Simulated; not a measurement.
**Geometry relaxation of Mg₈O₉ (part 3 of 3)**

The same run, continued: Mg₈O₉ (defect cell, 17 atoms in the cell); DFT LDA, scalar-relativistic, plane waves, PAW, PAW set soft_1, spin-polarised; cutoff 420 eV, 2×2×2 k-mesh, Fermi–Dirac smearing of 0.05 eV, collinear spins. The structure derives from an entry of the Crystallography Open Database. It belongs to a series of runs on one base structure; here: start relaxed.

Geometry of the input (Å; fractional positions):
```
0.0000  3.8990  3.8990
3.8990  0.0000  3.8990
3.8990  3.8990  0.0000
Mg 0.0000  0.0000  0.0000
O  0.2500  0.2500  0.2500
Mg 0.0000  0.0000  0.5000
O  0.2500  0.2500  0.7500
Mg 0.0000  0.5000  0.0000
O  0.2500  0.7500  0.2500
Mg 0.0000  0.5000  0.5000
O  0.2500  0.7500  0.7500
Mg 0.5000  0.0000  0.0000
O  0.7500  0.2500  0.2500
Mg 0.5000  0.0000  0.5000
O  0.7500  0.2500  0.7500
Mg 0.5000  0.5000  0.0000
O  0.7500  0.7500  0.2500
Mg 0.5000  0.5000  0.5000
O  0.7500  0.7500  0.7500
O  0.8718  0.3811  0.8832
```

Trajectory as extended XYZ, continued
```
17
Lattice="0.0000 3.8990 3.8990 3.8990 0.0000 3.8990 3.8990 3.8990 0.0000" Properties=species:S:1:pos:R:3:forces:R:3 step=2 energy=-20217.61244
Mg   -0.0106    0.0052   -0.0079   -1.5234   1.0967  -1.3361
O     1.9504    1.9526    1.9487   -0.0114  -0.0511   0.0245
Mg    1.9381    1.9601    0.0106    0.2121  -0.0493  -0.0678
O     3.8375    3.9545    2.0049   -3.1215   2.4923   2.5143
Mg    1.9669    0.0206    1.9709    2.1427   2.3601   2.4199
O     3.8978    1.9470    3.8962   -0.0172  -0.0016   0.0014
Mg    3.8902    1.9426    1.9537   -1.3935  -1.2522   1.0231
O     5.8487    3.8979    3.9024   -0.0074   0.0243  -0.0516
Mg    0.0102    1.9588    1.9392   -0.0984  -0.1483   0.2359
O     2.0046    3.9539    3.8418    2.6657   2.7614  -3.1285
Mg    1.9380    3.8874    1.9379    0.1089   0.0556   0.0370
O     3.8355    5.7881    3.8388   -2.9640  -2.7396  -2.6995
Mg    1.9583    1.9345    3.8847    1.4711  -1.9836  -1.9354
O     3.9012    3.9005    5.8496   -0.0440  -0.0005   0.0034
Mg    3.9092    3.8886    3.9083   -0.0748   0.2314  -0.1434
O     5.9045    5.7904    5.9041    2.6452  -3.1367   2.7588
O     4.9372    6.8479    4.8892    0.0102   0.3416   0.3442
17
Lattice="0.0000 3.8990 3.8990 3.8990 0.0000 3.8990 3.8990 3.8990 0.0000" Properties=species:S:1:pos:R:3:forces:R:3 step=3 energy=-20219.02885
Mg   -0.0298    0.0146   -0.0225   -0.2418   0.0705  -0.2147
O     1.9501    1.9556    1.9478   -0.0877  -0.0284  -0.0415
Mg    1.9286    1.9681    0.0185   -0.0495  -0.0183  -0.0065
O     3.7650    4.0099    2.0605   -0.3476   0.0242   0.0369
Mg    2.0034    0.0623    2.0141    0.5089   0.5204   0.5293
O     3.8954    1.9434    3.8922    0.0206   0.0461   0.0522
Mg    3.8742    1.9300    1.9613   -0.2165  -0.1922   0.0525
O     5.8476    3.8965    3.9058   -0.0818  -0.0436  -0.0268
Mg    0.0158    1.9637    1.9327   -0.0225   0.0030  -0.0116
O     2.0640    4.0142    3.7721    0.1110   0.1729  -0.4504
Mg    1.9245    3.8744    1.9249   -0.0752  -0.0271  -0.0124
O     3.7675    5.7261    3.7779   -0.1026  -0.0533  -0.0378
Mg    1.9751    1.9064    3.8579    0.1784  -0.3471  -0.3435
O     3.9030    3.9021    5.8510   -0.0348  -0.0689  -0.0614
Mg    3.9152    3.8817    3.9135   -0.0335  -0.0170   0.0043
O     5.9638    5.7202    5.9642    0.0728  -0.4199   0.1488
O     4.9541    6.8615    4.9013    0.4016   0.3796   0.3831
17
Lattice="0.0000 3.8990 3.8990 3.8990 0.0000 3.8990 3.8990 3.8990 0.0000" Properties=species:S:1:pos:R:3:forces:R:3 step=4 energy=-20219.07383
Mg   -0.0319    0.0156   -0.0243   -0.0183  -0.1774  -0.0045
O     1.9474    1.9563    1.9463   -0.0681  -0.0419  -0.0378
Mg    1.9257    1.9677    0.0183    0.0223  -0.0258  -0.0128
O     3.7530    4.0109    2.0618   -0.0974  -0.1746  -0.1675
Mg    2.0171    0.0758    2.0278    0.2036   0.2129   0.2117
O     3.8948    1.9432    3.8921    0.0082   0.0309   0.0364
Mg    3.8727    1.9287    1.9619   -0.0173   0.0021  -0.1807
O     5.8450    3.8948    3.9068   -0.0631  -0.0385  -0.0404
Mg    0.0140    1.9623    1.9321   -0.0332  -0.0220   0.0499
O     2.0678    4.0200    3.7575   -0.1659  -0.1086  -0.1681
Mg    1.9181    3.8692    1.9199   -0.0571  -0.0396  -0.0264
O     3.7643    5.7248    3.7771    0.0973   0.1151   0.1220
Mg    1.9793    1.9019    3.8534   -0.1429  -0.0468  -0.0523
O     3.9031    3.9004    5.8495   -0.0505  -0.0582  -0.0527
Mg    3.9134    3.8807    3.9124   -0.0433   0.0451  -0.0192
O     5.9664    5.7064    5.9692   -0.1994  -0.1336  -0.1331
O     4.9673    6.8718    4.9111    0.6249   0.4611   0.4756
17
Lattice="0.0000 3.8990 3.8990 3.8990 0.0000 3.8990 3.8990 3.8990 0.0000" Properties=species:S:1:pos:R:3:forces:R:3 step=5 energy=-20219.34497
Mg   -0.0224    0.0038   -0.0159    0.5903  -0.9120   0.7550
O     1.9301    1.9558    1.9380   -0.0099   0.0237  -0.0759
Mg    1.9171    1.9564    0.0081    0.2456   0.0419  -0.0041
O     3.6901    3.9907    2.0437    0.0237  -0.4267  -0.2934
Mg    2.1027    0.1596    2.1117   -0.7811  -0.6521  -0.6443
O     3.8882    1.9405    3.8909   -0.0209  -0.0640  -0.0722
Mg    3.8827    1.9386    1.9485    0.5302   0.6799  -0.8543
O     5.8287    3.8854    3.9075   -0.0136  -0.0684   0.0122
Mg   -0.0083    1.9436    1.9372   -0.0245  -0.1330   0.1829
O     2.0605    4.0262    3.6755   -1.5306  -0.5988   0.5524
Mg    1.8728    3.8295    1.8814    0.1212  -0.1206  -0.1815
O     3.7706    5.7400    3.7949    0.9479   0.8636   0.8170
Mg    1.9840    1.8987    3.8496   -1.2002   0.9536   0.9699
O     3.8975    3.8883    5.8393    0.0874  -0.0456  -0.0538
Mg    3.8918    3.8836    3.8955    0.0408   0.1782  -0.1196
O     5.9508    5.6302    5.9700   -1.4205   0.4279  -0.3645
O     5.0806    6.9597    4.9971    2.4140  -0.1475  -0.6260
17
Lattice="0.0000 3.8990 3.8990 3.8990 0.0000 3.8990 3.8990 3.8990 0.0000" Properties=species:S:1:pos:R:3:forces:R:3 step=6 energy=-20219.30604 accepted=F
Mg   -0.0002   -0.0205    0.0023    1.1021  -0.7096   1.3043
O     1.9103    1.9559    1.9264   -0.0306   0.1105  -0.0628
Mg    1.9100    1.9448   -0.0029    0.1386   0.0593   0.0181
O     3.6247    3.9598    2.0191    1.0708  -0.4916  -0.4901
Mg    2.1953    0.2439    2.1948   -1.4764  -0.8950  -0.8222
O     3.8787    1.9363    3.8885   -0.1850  -0.1763  -0.1676
Mg    3.9044    1.9581    1.9230    1.0260   1.2091  -0.6110
O     5.8102    3.8731    3.9083   -0.0186  -0.0438   0.0696
Mg   -0.0366    1.9188    1.9492   -0.2624  -0.2344  -0.1293
O     2.0250    4.0309    3.5873   -1.2825  -0.8593   2.1377
Mg    1.8214    3.7844    1.8373    0.4152  -0.1901  -0.3386
O     3.8000    5.7759    3.8322    0.8963   0.7081   0.6290
Mg    1.9777    1.9077    3.8573   -1.3156   1.4959   1.5271
O     3.8938    3.8728    5.8256    0.4236  -0.1326  -0.1325
Mg    3.8658    3.8923    3.8733   -0.1782  -0.1000  -0.1885
O     5.9068    5.5480    5.9729   -1.0947   1.9055  -0.6709
O     5.2304    7.0484    5.0780    0.7719  -1.6565  -2.0720
17
Lattice="0.0000 3.8990 3.8990 3.8990 0.0000 3.8990 3.8990 3.8990 0.0000" Properties=species:S:1:pos:R:3:forces:R:3 step=7 energy=-20219.75020
Mg    0.0016   -0.0153    0.0044    0.2063  -0.4476   0.5868
O     1.9199    1.9553    1.9333    0.0388   0.0113   0.0048
Mg    1.9163    1.9578    0.0100    0.0777   0.1359   0.0909
O     3.6789    3.9678    2.0266    0.0372  -0.1103  -0.0518
Mg    2.1282    0.1823    2.1340   -0.7942  -0.3408  -0.2580
O     3.8773    1.9374    3.8894   -0.0608  -0.0468  -0.0414
Mg    3.9074    1.9604    1.9291    0.2096   0.5323  -0.3941
O     5.8192    3.8803    3.9071    0.0486   0.0199   0.0046
Mg   -0.0296    1.9298    1.9466   -0.0941  -0.1282  -0.0250
O     2.0217    4.0322    3.6568   -1.0056  -0.4915   0.6980
Mg    1.8577    3.8137    1.8654    0.2336  -0.0645  -0.1374
O     3.7921    5.7671    3.8224    0.4812   0.4362   0.4101
Mg    1.9733    1.9037    3.8545   -0.6758   0.3694   0.4286
O     3.8963    3.8811    5.8333    0.0687  -0.0288  -0.0323
Mg    3.8729    3.8917    3.8846   -0.0345  -0.0229  -0.1089
O     5.9089    5.6122    5.9784   -0.9498   0.6386  -0.3460
O     5.1757    6.9731    4.9972    2.2131  -0.4619  -0.8289
17
Lattice="0.0000 3.8990 3.8990 3.8990 0.0000 3.8990 3.8990 3.8990 0.0000" Properties=species:S:1:pos:R:3:forces:R:3 step=8 energy=-20220.10306
Mg    0.0166   -0.0308    0.0257   -0.1283  -0.0211   0.3628
O     1.9143    1.9544    1.9318    0.0130   0.0165   0.0203
Mg    1.9146    1.9645    0.0163   -0.0693   0.0580   0.0214
O     3.6765    3.9553    2.0181    0.1752   0.0676   0.0403
Mg    2.1343    0.1899    2.1433   -0.6098   0.1570   0.3153
O     3.8664    1.9341    3.8879   -0.0314  -0.0085   0.0074
Mg    3.9240    1.9824    1.9145   -0.1079   0.2939   0.0290
O     5.8142    3.8785    3.9067    0.0270   0.0370   0.0251
Mg   -0.0482    1.9199    1.9505   -0.1391  -0.0149  -0.1249
O     1.9845    4.0321    3.6574   -0.8268  -0.4326   1.0465
Mg    1.8544    3.8071    1.8572    0.1584   0.1209   0.0455
O     3.8074    5.7877    3.8432    0.0752   0.0518   0.0530
Mg    1.9659    1.9008    3.8533   -0.1241  -0.4542  -0.3238
O     3.8940    3.8778    5.8309    0.0700  -0.0267  -0.0257
Mg    3.8569    3.8950    3.8771   -0.0814  -0.1298   0.0047
O     5.8690    5.6145    5.9815   -0.7172   0.8654  -0.2709
O     5.2727    6.9674    4.9773    2.3167  -0.5803  -1.2260
17
Lattice="0.0000 3.8990 3.8990 3.8990 0.0000 3.8990 3.8990 3.8990 0.0000" Properties=species:S:1:pos:R:3:forces:R:3 step=9 energy=-20220.62529
Mg    0.0258   -0.0434    0.0504   -0.2847   0.2233   0.2063
O     1.9094    1.9537    1.9315   -0.0371   0.1825  -0.0636
Mg    1.9074    1.9725    0.0248   -0.1470  -0.1257  -0.2479
O     3.6809    3.9489    2.0135    0.8963  -0.2651  -0.2671
Mg    2.1364    0.1991    2.1548   -0.8648   0.0853   0.4720
O     3.8569    1.9298    3.8861   -0.0438   0.0760   0.0863
Mg    3.9353    2.0070    1.9029   -0.1889   0.0996   0.2857
O     5.8093    3.8776    3.9073   -0.0135  -0.0579   0.1921
Mg   -0.0699    1.9144    1.9507   -0.2952   0.1392  -0.1489
O     1.9322    4.0220    3.6869   -0.5566   0.3393   0.5363
Mg    1.8521    3.8086    1.8571    0.1919   0.5415   0.4443
O     3.8154    5.8008    3.8572   -0.0724  -0.0978  -0.0634
Mg    1.9680    1.8781    3.8336    0.1256  -1.5485  -1.1134
O     3.8923    3.8784    5.8330    0.0584  -0.0470  -0.0288
Mg    3.8388    3.8940    3.8748   -0.1500  -0.1648   0.1119
O     5.8174    5.6398    5.9786   -0.2203   0.0695   0.5858
O     5.4098    6.9492    4.9295    1.6021   0.5506  -0.9877
17
Lattice="0.0000 3.8990 3.8990 3.8990 0.0000 3.8990 3.8990 3.8990 0.0000" Properties=species:S:1:pos:R:3:forces:R:3 step=10 energy=-20221.14568
Mg    0.0302   -0.0498    0.0816   -0.6276   0.1879  -0.4659
O     1.8984    1.9597    1.9263    0.0101   0.4636  -0.2338
Mg    1.8944    1.9789    0.0302   -0.1054   0.1553  -0.0942
O     3.7387    3.9241    1.9936    0.7483   0.0768   0.0548
Mg    2.1100    0.2077    2.1644   -0.9168  -0.6027   0.4168
O     3.8401    1.9236    3.8839   -0.0369   0.1468   0.1541
Mg    3.9489    2.0345    1.8981   -0.1741  -0.6210   0.2858
O     5.7964    3.8694    3.9156    0.0845  -0.2394   0.4467
Mg   -0.1017    1.9118    1.9496   -0.5605   0.5267  -0.1551
O     1.8591    4.0425    3.7205    0.8017   0.6230  -0.3541
Mg    1.8616    3.8284    1.8766    0.0518   0.4929   0.3486
O     3.8259    5.8127    3.8719   -0.0317  -0.2490  -0.1570
Mg    1.9704    1.8148    3.7768   -0.4799  -1.1652  -0.1528
O     3.8846    3.8816    5.8401    0.0058   0.0138   0.0579
Mg    3.8162    3.8892    3.8764   -0.2780  -0.1732   0.4621
O     5.7598    5.6515    6.0147    1.0272  -0.5505   0.5832
O     5.5843    6.9500    4.8527    0.4818   0.9148  -1.1976
17
Lattice="0.0000 3.8990 3.8990 3.8990 0.0000 3.8990 3.8990 3.8990 0.0000" Properties=species:S:1:pos:R:3:forces:R:3 step=11 energy=-20221.82685
Mg    0.0143   -0.0497    0.0689   -0.2245   0.0733  -0.3373
O     1.8944    1.9652    1.9317    0.1041   0.2677  -0.1032
Mg    1.8955    2.0010    0.0411   -0.1735   0.0555   0.1473
O     3.8252    3.9131    1.9957    0.2977   0.0984   0.0921
Mg    2.0115    0.1650    2.1710   -0.8927  -0.9203   0.2924
O     3.8251    1.9121    3.8905    0.1519   0.0296   0.0075
Mg    3.9549    2.0061    1.9124   -0.2910  -0.5588   0.3113
O     5.7807    3.8441    3.9465    0.2190  -0.1712   0.2902
Mg   -0.1367    1.9384    1.9444   -0.0204   0.2152  -0.0345
O     1.8518    4.1053    3.6979    0.7480   0.0944  -0.1939
Mg    1.8896    3.8543    1.8949   -0.1178  -0.0825   0.0781
O     3.8433    5.8072    3.8850   -0.0507  -0.1519  -0.0378
Mg    1.9357    1.7385    3.7640   -0.4567  -0.5638   0.4962
O     3.8566    3.8906    5.8697    0.0992   0.1569   0.1137
Mg    3.7855    3.8683    3.9143   -0.2056  -0.1300   0.2637
O     5.7721    5.6688    6.0312    0.7898   0.0510  -0.1896
O     5.7182    7.0023    4.7136    0.0233   1.5363  -1.1961
17
Lattice="0.0000 3.8990 3.8990 3.8990 0.0000 3.8990 3.8990 3.8990 0.0000" Properties=species:S:1:pos:R:3:forces:R:3 step=12 energy=-20222.40374
Mg    0.0127   -0.0544    0.0608    0.2039  -0.0483  -0.1071
O     1.8961    1.9451    1.9544    0.0124   0.1171  -0.0222
Mg    1.9001    2.0211    0.0449   -0.1451   0.0577   0.2392
O     3.8554    3.8874    2.0038   -0.0371   0.0460  -0.0469
Mg    1.9216    0.0911    2.1802   -0.3311  -0.9843   0.0366
O     3.8342    1.8947    3.9086    0.1134  -0.0100   0.0807
Mg    3.9162    1.9523    1.9537   -0.1287  -0.2475   0.0939
O     5.7796    3.8301    3.9687    0.1754  -0.0762   0.0811
Mg   -0.1312    1.9385    1.9580    0.2179   0.0519   0.0177
O     1.8667    4.1875    3.6280    0.3020   0.2861  -0.5150
Mg    1.8999    3.8658    1.8885   -0.1579  -0.2609  -0.0722
O     3.8518    5.7955    3.9090    0.0267   0.0357   0.0590
Mg    1.9116    1.7056    3.8061   -0.3187   0.1220   0.8862
O     3.8409    3.8848    5.8991    0.0841   0.0396   0.0545
Mg    3.7700    3.8491    3.9448   -0.2042  -0.0963   0.1698
O     5.7795    5.7261    5.9903    0.3743   0.2063  -0.4276
O     5.8124    7.1102    4.5740   -0.1875   0.7631  -0.5296
17
Lattice="0.0000 3.8990 3.8990 3.8990 0.0000 3.8990 3.8990 3.8990 0.0000" Properties=species:S:1:pos:R:3:forces:R:3 step=13 energy=-20222.77635
Mg    0.0415   -0.0570    0.0594   -0.0355  -0.0037  -0.0006
O     1.8937    1.8968    2.0035    0.0384  -0.0018  -0.0046
Mg    1.8940    2.0567    0.0800    0.0301  -0.0270   0.0406
O     3.8446    3.8468    2.0085    0.0133  -0.0068  -0.0069
Mg    1.8967   -0.0207    2.1755   -0.0205  -0.0855  -0.0405
O     3.8436    1.8936    3.9542    0.0195  -0.0078  -0.0202
Mg    3.8831    1.8983    2.0032    0.0162  -0.0173   0.0036
O     5.7972    3.8382    3.9596   -0.0249   0.0945  -0.0042
Mg   -0.0907    1.8986    2.0035   -0.0397  -0.0356   0.0184
O     1.8926    4.3077    3.4932    0.0230  -0.0785   0.1118
Mg    1.8932    3.8208    1.8464    0.0338  -0.0292  -0.0820
O     3.8466    5.7915    3.9533   -0.0130  -0.0046   0.0112
Mg    1.8980    1.7234    3.9195   -0.0341   0.0048   0.1114
O     3.8445    3.8465    5.9061   -0.0068   0.0170   0.0030
Mg    3.7489    3.8427    3.9568    0.0253   0.0088   0.0046
O     5.7958    5.7900    5.9113   -0.0216  -0.0109  -0.0308
O     5.7944    7.2566    4.4389   -0.0036   0.1856  -0.1167
17
Lattice="0.0000 3.8990 3.8990 3.8990 0.0000 3.8990 3.8990 3.8990 0.0000" Properties=species:S:1:pos:R:3:forces:R:3 step=14 energy=-20222.77931
Mg    0.0388   -0.0562    0.0581    0.0170   0.0005  -0.0028
O     1.8955    1.8931    2.0077   -0.0003   0.0024  -0.0022
Mg    1.8954    2.0584    0.0860    0.0014  -0.0091  -0.0008
O     3.8449    3.8430    2.0076   -0.0005   0.0011  -0.0050
Mg    1.8955   -0.0287    2.1724    0.0008   0.0052  -0.0019
O     3.8448    1.8936    3.9569    0.0021  -0.0053   0.0040
Mg    3.8832    1.8937    2.0074   -0.0066  -0.0019   0.0028
O     5.7944    3.8421    3.9569    0.0024   0.0123  -0.0039
Mg   -0.0918    1.8936    2.0077    0.0027  -0.0013  -0.0019
O     1.8954    4.3152    3.4846   -0.0011   0.0028  -0.0080
Mg    1.8952    3.8151    1.8421    0.0035   0.0009   0.0123
O     3.8452    5.7921    3.9572   -0.0060   0.0031  -0.0044
Mg    1.8956    1.7274    3.9294   -0.0001   0.0101  -0.0037
O     3.8452    3.8434    5.9062   -0.0059  -0.0076   0.0042
Mg    3.7515    3.8430    3.9569   -0.0105  -0.0035   0.0005
O     5.7947    5.7929    5.9066    0.0008  -0.0144   0.0048
O     5.7941    7.2688    4.4290    0.0003   0.0047   0.0060
```

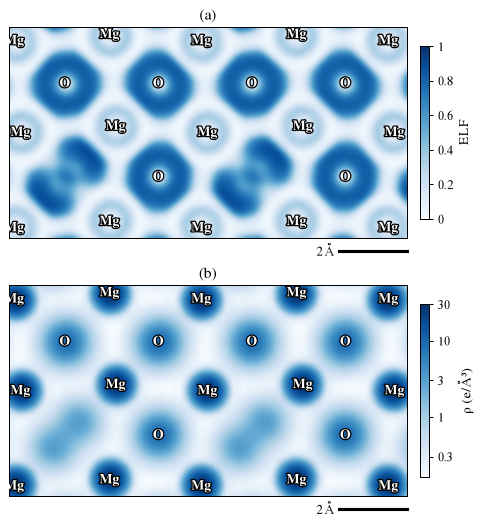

Fig. 1: (a) ELF; (b) valence electron density on the (110) plane of the calculation cell. The section cuts through Mg and O sites. Mg–O (1.78 Å): ρ at the midpoint is about 0.68 e/Å³; the ELF is about 0.35 at the midpoint. Mg–O (1.95 Å): ρ is about 0.48 e/Å³ halfway; the ELF is about 0.35 at the midpoint. Away from the nuclei the density in this plane falls to 0.16 e/Å³ at its lowest. In a PAW calculation such maps are meaningful between the atoms, not at the nuclei.

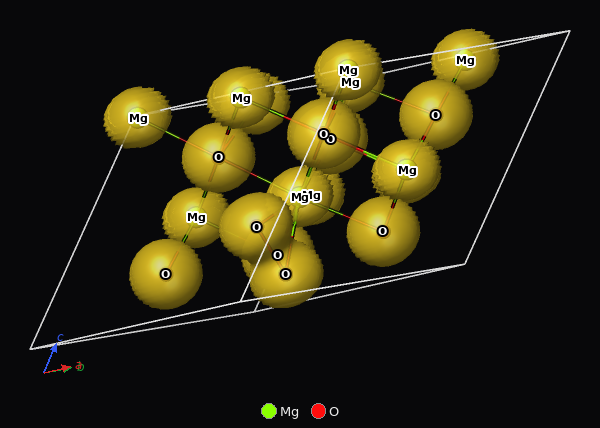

Fig. 2: Isosurface of the valence charge density (pseudo) at 1 e/Å³ (yellow), seen at an oblique angle. Sticks mark near contacts. The outline is the calculation cell. At this value the density breaks into separate islands; it holds about 75 % of the electrons treated as valence (semicore included). It is pinched off along the Mg–O (1.72 Å), Mg–O (1.78 Å) and Mg–O (1.91 Å) contacts. On the grid the lowest density along these lines, outside the cores, is 2.5 e/Å³ (O–O, 1.34 Å), 0.67 e/Å³ (Mg–O, 1.72 Å), 0.58 e/Å³ (Mg–O, 1.78 Å) and 0.43 e/Å³ (Mg–O, 1.91 Å).

Key numbers

| quantity | value |
| --- | --- |
| outcome | converged |
| electrons treated | 134 |
| free energy | −20222.7793 eV |
| Fermi energy | 15.965 eV |
| gap on the k-point mesh | 5.76 eV |
| net moment of the cell | 0.00 μB |
| integrated absolute moment | 0.00 μB |
| final volume | 118.55 Å³ |
| largest force (length of the vector) at the end | 0.017 eV/Å |
| wall time | 2.8 min |
| peak memory | 0.44 GiB |

Remarks

The program warns: the PAW datasets were made with another functional; starting moments were lost or changed. The mesh needn't hold the band edges, so the true gap of this method can differ. The k-point mesh may be coarse for a cell of this size, so the results may not be converged.

Hardware used: one thread of Arm Neoverse V1. The host was shared with other jobs. The program was a development build.
